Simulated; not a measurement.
**TaN: geometry relaxation (part 2 of 3)**

Continued. System: TaN (slab, 24 atoms in the cell). Method: DFT PBE, scalar-relativistic, plane waves, PAW, no spin polarisation; cutoff 420 eV, 3×3×1 k-mesh, Gaussian smearing of 0.1 eV. The structure derives from an entry of the Crystallography Open Database. The input holds or restrains some coordinates. It belongs to a series of runs on one base structure; here: clean slab, lower planes held.

Geometry of the input (Å; fractional positions):
```
6.2470  0.0000  0.0000
0.0000  6.2470  0.0000
0.0000  0.0000  20.4173
Ta 0.5000  0.5000  0.3918
Ta 0.5000  0.0000  0.3918
Ta 0.0000  0.5000  0.3918
Ta 0.0000  0.0000  0.3918
N  0.2500  0.2500  0.3918
N  0.2500  0.7500  0.3918
N  0.7500  0.2500  0.3918
N  0.7500  0.7500  0.3918
Ta 0.7500  0.7500  0.5000
Ta 0.7500  0.2500  0.5000
Ta 0.2500  0.7500  0.5000
Ta 0.2500  0.2500  0.5000
N  0.5000  0.5000  0.5000
N  0.5000  0.0000  0.5000
N  0.0000  0.5000  0.5000
N  0.0000  0.0000  0.5000
Ta 0.0000  0.0000  0.6082
Ta 0.0000  0.5000  0.6082
Ta 0.5000  0.0000  0.6082
Ta 0.5000  0.5000  0.6082
N  0.7500  0.7500  0.6082
N  0.7500  0.2500  0.6082
N  0.2500  0.7500  0.6082
N  0.2500  0.2500  0.6082
```

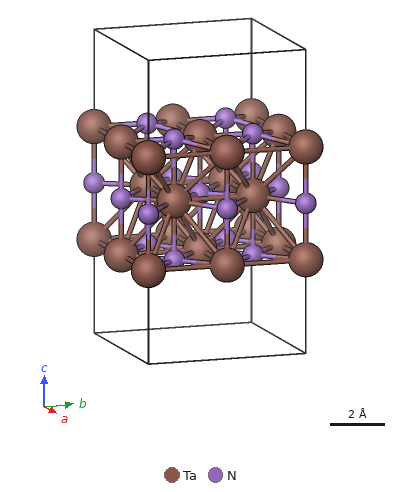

**Figure 1.** The geometry at step 5 of the log (ball-and-stick view of the cell of the calculation, with the vacuum cut short, seen slightly off an axis).

The program's output, continued
```
SCF iter   1: F=—  HF=-123808.031894 eV  |F-HF|=—  |Δ(HF+E_count)|=         —  Δρ=8.96e-4  dr2=1.15e-2  ethr=1.28e-4  p=0.100 e·Å  D=2.26e-2 V/Å  ΔV_dip=-0.46 eV  dr2_dipole=7.31e-5  V_vac-E_F(+/−)=3.38/3.84 eV  ⟨swp⟩=2.0  Hψ=631  notcnv=0  defer=15
efield: sawtooth ramp at fractional position 0.9800 (handed on by an earlier solve), width 0.0400; the density the first Hamiltonian is built on has a dipole p = 0.100 e·Å; the dipole correction subtracts the counter field D = 2.26e-2 V/Å, which shifts the + side's vacuum level by -0.46 eV against the − side's; the planar-averaged density in the ramp window peaks in size at 3.1e-6 e/Å³
preconditioner: auto → LDOS  [metal: Δε(μ)=0.053 eV  Ē_g=8.686 eV  σ=0.100 eV  W_gap=0.29  n_scr=130 (ndim 8)  ℏωp=14.4 eV  f_vac=0.586  D(μ)=27.77/eV (n_scr^D=220)  β→1.0]
SCF iter   2: F=—  HF=-123808.030484 eV  |F-HF|=—  |Δ(HF+E_count)|=   1.41e-3  Δρ=3.25e-4  dr2=1.68e-3  ethr=5.31e-6  p=0.099 e·Å  D=2.25e-2 V/Å  ΔV_dip=-0.46 eV  dr2_dipole=4.50e-5  V_vac-E_F(+/−)=3.37/3.83 eV  ⟨swp⟩=2.0  Hψ=635  notcnv=0  defer=15
SCF iter   3: F=—  HF=-123808.030336 eV  |F-HF|=—  |Δ(HF+E_count)|=   1.48e-4  Δρ=1.46e-4  dr2=6.55e-4  ethr=7.78e-7  p=0.100 e·Å  D=2.27e-2 V/Å  ΔV_dip=-0.46 eV  dr2_dipole=9.06e-8  V_vac-E_F(+/−)=3.37/3.83 eV  ⟨swp⟩=2.0  Hψ=565  notcnv=0  defer=15
SCF iter   4: F=—  HF=-123808.030265 eV  |F-HF|=—  |Δ(HF+E_count)|=   7.03e-5  Δρ=4.64e-5  dr2=3.64e-5  ethr=3.03e-7  p=0.100 e·Å  D=2.28e-2 V/Å  ΔV_dip=-0.47 eV  dr2_dipole=6.03e-7  V_vac-E_F(+/−)=3.37/3.83 eV  ⟨swp⟩=2.3  Hψ=564  notcnv=0  defer=15
SCF iter   5: F=—  HF=-123808.030307 eV  |F-HF|=—  |Δ(HF+E_count)|=   4.12e-5  Δρ=1.66e-5  dr2=7.89e-6  ethr=1.68e-8  p=0.100 e·Å  D=2.28e-2 V/Å  ΔV_dip=-0.47 eV  dr2_dipole=2.50e-7  V_vac-E_F(+/−)=3.37/3.83 eV  ⟨swp⟩=3.0  Hψ=757  notcnv=0  defer=15
SCF iter   6: F=—  HF=-123808.030307 eV  |F-HF|=—  |Δ(HF+E_count)|=   5.19e-7  Δρ=5.52e-6  dr2=7.52e-7  ethr=3.65e-9  p=0.100 e·Å  D=2.28e-2 V/Å  ΔV_dip=-0.47 eV  dr2_dipole=8.45e-8  V_vac-E_F(+/−)=3.37/3.83 eV  ⟨swp⟩=2.3  Hψ=536  notcnv=0  defer=15
SCF iter   7: F=—  HF=-123808.030308 eV  |F-HF|=—  |Δ(HF+E_count)|=   4.30e-7  Δρ=1.94e-6  dr2=1.60e-7  ethr=3.48e-10  p=0.100 e·Å  D=2.28e-2 V/Å  ΔV_dip=-0.47 eV  dr2_dipole=4.33e-8  V_vac-E_F(+/−)=3.37/3.83 eV  ⟨swp⟩=2.0  Hψ=517  notcnv=0  defer=15
SCF iter   8: F=-123808.030308 eV  HF=-123808.030308 eV  |F-HF|=4.59e-8  |Δ(HF+E_count)|=   1.84e-8  Δρ=7.66e-7  dr2=4.17e-8  ethr=4.63e-11  p=0.100 e·Å  D=2.28e-2 V/Å  ΔV_dip=-0.47 eV  dr2_dipole=8.02e-9  V_vac-E_F(+/−)=3.37/3.83 eV  ⟨swp⟩=23.0  Hψ=3756  notcnv=0
SCF 5 converged in 8 iterations: F = -123808.030308 eV  dr2 = 4.17e-8
relax step   5: F+E_penalty+E_count = -123808.03030753 eV  Δ(F+E_penalty+E_count) = -2.778e-3 eV  max|allowed force component| = 2.167e-2 eV/Å  Δτ_max = 0.0140 Å  (8 SCF iters, accepted)
```

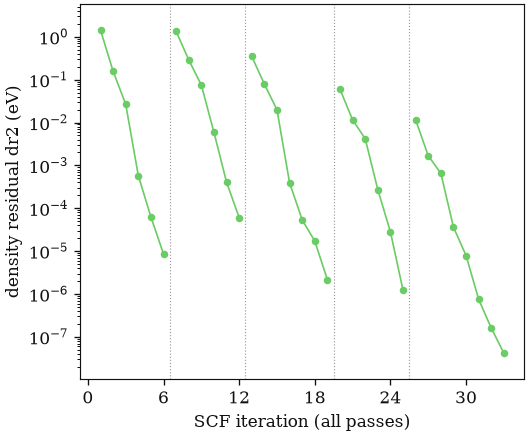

**Figure 2.** Convergence of the self-consistent field: density residual dr2 against the SCF iteration. The dotted lines part the SCF passes of the relaxation: geometry steps, rejected trials and re-solves on a re-selected basis. The 5 passes take 6 to 8 iterations each, 33 in all.

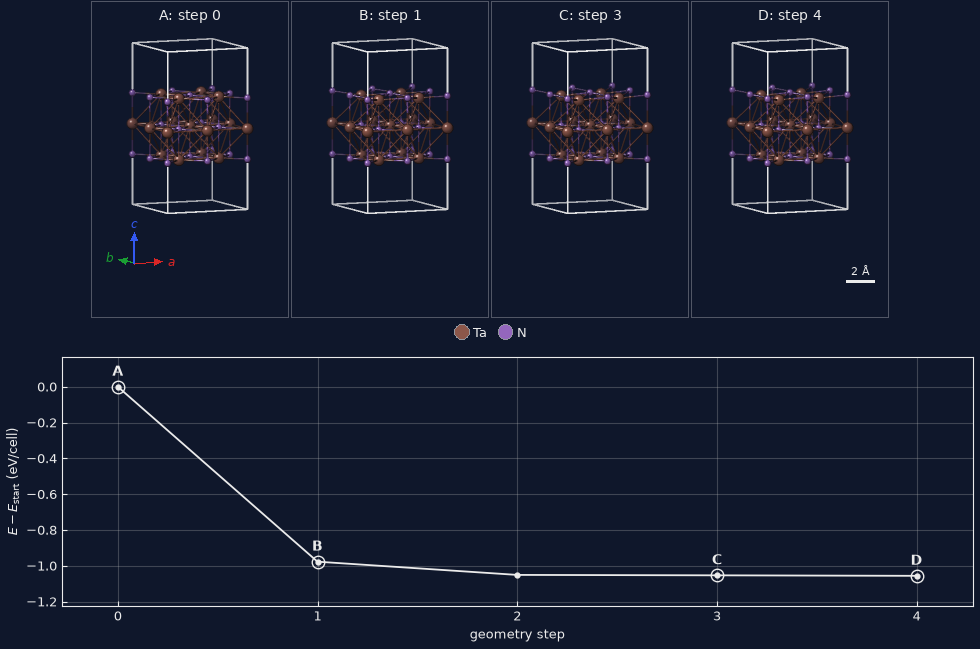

**Figure 3.** Frames of the restrained relaxation (ball-and-stick view of the cell of the calculation, with the vacuum cut short (origin shifted), seen slightly off an axis) above the curves, on which the letters mark them (the first geometry is step 0 here and step 1 in the log).

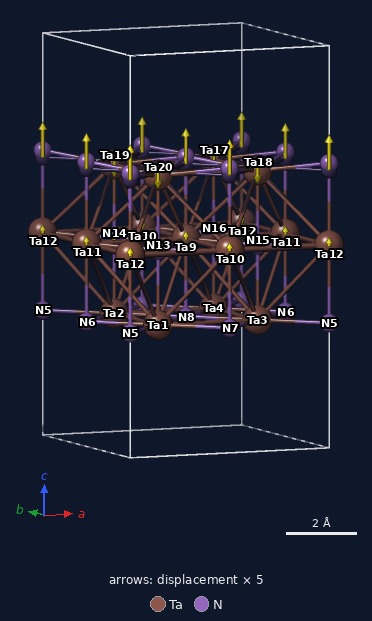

**Figure 4.** Start (faint) and end (solid) with the displacements as yellow arrows, magnified 5 times (ball-and-stick view of the cell of the calculation, with the vacuum cut short (origin shifted), seen slightly off an axis). After 4 geometry steps the energy has fallen by 1.056 eV per cell of the calculation. Largest force component left free by the constraints: 1.6 eV/Å at the start, 0.022 eV/Å at the end. The largest moves, 0.21 Å, are those of N21, N22, N23 and N24. Largest moves by element: N 0.21 Å, Ta 0.10 Å. The cell stays as it was. Among the contacts that change: Ta10–N22 2.209 → 2.365 Å, Ta10–Ta17 3.123 → 3.015 Å, N5–Ta12 2.209 → 2.264 Å, N13–Ta20 2.209 → 2.160 Å. Among the angles that change: Ta17–N22–Ta20 180.0° → 163.9°, Ta10–N22–Ta17 90.0° → 82.0°, Ta9–N16–Ta12 180.0° → 174.4°. (Atoms are counted from 1 in the order of the input.)

```
WARN: The output density's exchange-correlation potential varies sharply where the density is thin. Do not read a vacuum level from v_tot or v_xc, or from such a field of the output density. On a cell that repeats whose density bears no net charge and no dipole along the vacuum's axis use v_es (v_loc + v_h of the components); under efield.dipole_correction with no amplitude use v_es + v_field, which holds any external_charges[].barrier, or the levels of the report's work_function block, which leave it out; under a non-zero efield.amplitude the vacuum is tilted and has no level; on a cell that repeats and bears such a dipole with no correction it is tilted too, and efield.dipole_correction with no amplitude gives each side of its ramp a level where efield: is served; in a cell that repeats whose density bears a net charge (total_charge, or a fill off its count) it is curved and has none; of a slab under crystal.periodic whose density bears no net charge use v_es, which has a level on each side, short of where the two are joined; of another it falls or rises all the way out and has none; of a slab beside external_charges read slab_vacuum_level instead, which it has where they leave it neutral. The grid or the basis barely resolves most such structure, and the values can differ between equally converged runs; as a rule a tighter scf.convergence.dr2_threshold does not remove it. Where the density itself ripples (under the LDA too) a higher basis.ecutwfc lessens it. The files hold the spikes' plane waves up to the density's cutoff. Files: v_tot_of_output_density and the like, and their columns of v_z.tsv (output.write_potential); v_xc_of_output_density and the like, and their columns of v_comp_z.tsv (output.write_potential_components). Measured: with its Gaussian average of σ = 0.25 Å subtracted twice, the exchange-correlation potential is over 0.1 eV at 3412 of the grid points where the equally averaged density (valence and model cores) is under 1e-3 e/Å³, and 0.487 eV at the most among them, at an averaged density of 1.7e-7 e/Å³. The input density's (outcome.potential() and, of a run that writes arrays, v_tot and v_xc) is over 0.1 eV, so measured, at 246 points of its own thin density, 0.267 eV at the most. See output.write_potential in the manual, Limitations
SCF converged after 8 iterations
Free energy (F): -123808.030308 eV
Harris-Foulkes:  -123808.030308 eV  (|F-HF|=4.59e-8)
Internal energy: -123807.893464 eV  (E = F + TS)
E sigma→0 (E₀):  -123807.961886 eV
Entropy (-TS):   -0.136844 eV (-5.702 meV/atom)
Fermi energy:    4.526344 eV
Dipole field:    D = 0.022868 V/Å  (p = 0.100694 e·Å, saw-weighted, corrected)
Work function:   Φ+ = 3.3654 eV   Φ− = 3.8323 eV
Levels:          The Fermi level and band energies are counted from a zero that moves with the ramp; work functions are not
--- Per-component energies (eV) ---
  E_band       = -4147.344468
  E_kinetic    = 5942.223496
  E_local      = -180690.382523  (includes V_loc(G=0)·N_el)
  E_nonlocal   = 712.639713
  E_hartree    = 87413.340073
  E_xc         = -3335.745019
  E_vxc        = -3356.546132  (∫ρ·V_xc dr)
  E_paw        = -102283.218126  (= ΣΔE_a)
  E_vpaw       = -1581.981882  (= ΣTr[D̂ρ^β])
  E_aug_tail   = 0.002521  (compensation charges beyond the density's cutoff)
  E_efield     = 0.001151  (sawtooth field / dipole correction)
  E_vefield    = -0.016420  (∫n·V_field dr)
  E_ewald      = 68433.245251
  E_smearing   = -0.136844  (= −TS)
  E_closure    = -0.000000  (closes the sum)
  Σ components = -123808.030308   (vs F -123808.030308, Δ=0.00e0)
--- Forces (eV/Å), atoms counted from 1 ---
  atom   1  Ta    -0.00000000     0.00000000     0.85656671
  atom   2  Ta    -0.00000000     0.00000000     0.85656671
  atom   3  Ta    -0.00000000    -0.00000000     0.85656671
  atom   4  Ta    -0.00000000    -0.00000000     0.85656671
  atom   5  N     -0.00000000    -0.00000000    -0.85061813
  atom   6  N     -0.00000000     0.00000000    -0.85061813
  atom   7  N     -0.00000000    -0.00000000    -0.85061813
  atom   8  N     -0.00000000     0.00000000    -0.85061813
  atom   9  Ta    -0.00000000    -0.00000000     0.02167381
  atom  10  Ta    -0.00000000    -0.00000000     0.02167381
  atom  11  Ta     0.00000000    -0.00000000     0.02167381
  atom  12  Ta    -0.00000000     0.00000000     0.02167381
  atom  13  N      0.00000000    -0.00000000    -0.01084640
  atom  14  N     -0.00000000    -0.00000000    -0.01084640
  atom  15  N     -0.00000000    -0.00000000    -0.01084640
  atom  16  N     -0.00000000    -0.00000000    -0.01084640
  atom  17  Ta    -0.00000000    -0.00000000    -0.00952919
  atom  18  Ta    -0.00000000    -0.00000000    -0.00952919
  atom  19  Ta     0.00000000    -0.00000000    -0.00952919
  atom  20  Ta     0.00000000     0.00000000    -0.00952919
  atom  21  N      0.00000000    -0.00000000    -0.00727087
  atom  22  N      0.00000000    -0.00000000    -0.00727087
  atom  23  N     -0.00000000     0.00000000    -0.00727087
  atom  24  N     -0.00000000     0.00000000    -0.00727087
  max |Σ_I F_I| component: 9.63e-5 eV/Å
--- Band table (eV) ---
  k-point 0: bands = ["-65.0350", "-65.0174", "-65.0174", "-65.0006", "-64.8453", "-64.8246", "-64.8246", "-64.8078", "-64.6399", "-64.6261", "-64.6261", "-64.6083", "-31.8376", "-31.8376", "-31.8280", "-31.8280", "-31.7514", "-31.7514", "-31.7023", "-31.6573", "-31.6573", "-31.6158", "-31.6158", "-31.5608", "-31.5504", "-31.5426", "-31.5426", "-31.4033", "-31.3858", "-31.3858", "-31.3339", "-31.3339", "-31.3157", "-31.3157", "-31.2498", "-31.2498", "-31.2347", "-31.2347", "-31.1280", "-31.1280", "-31.0874", "-31.0805", "-31.0805", "-31.0495", "-31.0495", "-31.0270", "-31.0132", "-31.0132", "-13.6145", "-12.8516", "-12.2899", "-11.9629", "-11.8651", "-11.8651", "-11.7798", "-11.3058", "-10.7660", "-10.7660", "-10.3414", "-10.3414", "-5.0587", "-5.0587", "-4.5319", "-4.5319", "-3.6392", "-3.6392", "-2.9033", "-2.9033", "-2.7885", "-2.4271", "-2.4271", "-2.1840", "-2.1840", "-2.0313", "-2.0313", "-2.0097", "-1.5461", "-1.5461", "-1.4834", "-1.4834", "-1.3012", "-0.9378", "-0.9378", "-0.8835", "-0.8835", "-0.3523", "-0.3523", "-0.3303", "-0.3283", "-0.3283", "-0.3221", "-0.1477", "0.8612", "0.8612", "0.9309", "0.9309", "1.0022", "1.0493", "1.2706", "1.2706", "2.3074", "3.5696", "3.5696", "3.7834", "4.0043", "4.0043", "4.5316", "4.5316", "5.0061", "5.1320", "5.1320", "5.4262", "5.4262", "5.5635", "5.5635", "5.7369", "5.8126", "5.8126", "5.8741", "5.8919", "5.9312", "6.0201", "6.0201", "6.3170", "6.3170", "6.4453", "6.4453", "6.6029", "6.6029", "6.6251", "6.6251", "6.6848"]
  k-point 1: bands = ["-65.0306", "-65.0218", "-65.0132", "-65.0048", "-64.8401", "-64.8298", "-64.8204", "-64.8120", "-64.6364", "-64.6295", "-64.6216", "-64.6127", "-31.7974", "-31.7941", "-31.7628", "-31.7504", "-31.7309", "-31.7216", "-31.6871", "-31.6414", "-31.6223", "-31.5982", "-31.5902", "-31.5776", "-31.5380", "-31.5356", "-31.5291", "-31.4755", "-31.4154", "-31.4151", "-31.3680", "-31.3637", "-31.3329", "-31.3058", "-31.2869", "-31.2624", "-31.2271", "-31.2265", "-31.1834", "-31.1716", "-31.1714", "-31.1381", "-31.0607", "-31.0602", "-31.0500", "-31.0243", "-30.9999", "-30.9989", "-13.2383", "-12.6229", "-12.3832", "-12.1314", "-11.9490", "-11.6178", "-11.5453", "-11.1942", "-11.0826", "-11.0402", "-10.8252", "-10.6023", "-4.4428", "-4.2744", "-4.0033", "-3.7631", "-3.0565", "-3.0316", "-2.9887", "-2.9175", "-2.7710", "-2.4809", "-2.4229", "-2.3819", "-2.1910", "-2.1662", "-2.1101", "-1.7102", "-1.5187", "-1.4558", "-1.2932", "-1.2642", "-1.2185", "-1.2008", "-1.1637", "-1.1506", "-1.0956", "-1.0482", "-0.9377", "-0.9064", "-0.7283", "-0.5883", "-0.5684", "-0.4089", "-0.2508", "-0.1588", "0.0920", "0.2544", "1.2748", "1.6299", "2.1523", "2.5833", "2.8924", "3.4059", "3.6430", "3.6511", "3.7394", "3.7402", "4.0351", "4.1196", "4.2117", "4.4795", "4.5683", "4.6099", "4.8158", "4.9629", "5.6714", "5.7053", "5.7765", "5.8669", "5.8703", "5.8924", "6.0813", "6.1096", "6.1425", "6.5978", "6.6781", "6.7566", "6.8587", "6.8966", "6.9731", "7.0149", "7.1575", "7.1587"]
```

Run time: a run of the PBE relaxation behind this (24 atoms in its input) took 57 s (wall time) on 4 threads of Arm Neoverse V2, with a peak memory of 1.6 GiB. The command was `dft run input.yaml --threads 4 --pin off --max-ram 10240MiB --backend cpu --events-out ev --progress --plain --runs-dir out`. The host was shared, so the time is rough. The program was a development build.
